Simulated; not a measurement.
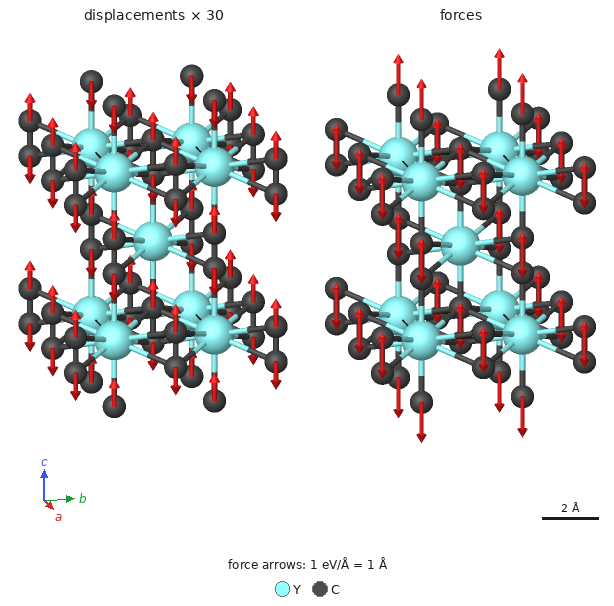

Left: a symmetric starting cell of YC$_{2}$, with red arrows for the displacements applied to it (without the part that the change of the cell carries along). Right: the displaced structure with the computed forces. Besides, the cell is strained by −5.2 % along c and +0.8 % across it (volume −3.7 %). The picture is a ball-and-stick view of the conventional cell (2 times the calculation's cell), seen slightly off an axis. Lengths and directions refer to the drawn axes.

Theory: DFT LDA, scalar-relativistic, plane waves, PAW. Settings: plane-wave cutoff 420 eV; k-point mesh 16 × 16 × 16; occupations gaussian; smearing width 0.1 eV; no spin polarisation.

Question: How do the forces relate to the distortion?

Answer: The C atoms are displaced by 0.03 Å relative to the cell. No relaxation follows. The starting cell wasn't computed here and needn't be at equilibrium, so the pressure needn't be due to the change alone. Some distances before and after: C–Y 2.445 → 2.282 Å, C–Y 2.680 → 2.700 Å. The space group stays I4/mmm (No. 139). The pressure is 1.4 GPa (not all of it need come from the change, since the unchanged cell can be under pressure at this level too). The principal stresses (compression positive) are 19.4 GPa along c and −7.6 GPa across it. The largest forces, 1.5 eV/Å, act on 2 C atoms of the calculation's cell. The forces point straight back along the displacements (cosine −1.00).

Cost: the LDA single point behind this (3 atoms in its input) took 21 s (wall time) on one thread (processor not recorded). The command was `dft run input.yaml --threads 1 --pin off --max-ram 1331MiB --backend cpu --events-out ev --progress --plain --runs-dir out`. The program was a development build.
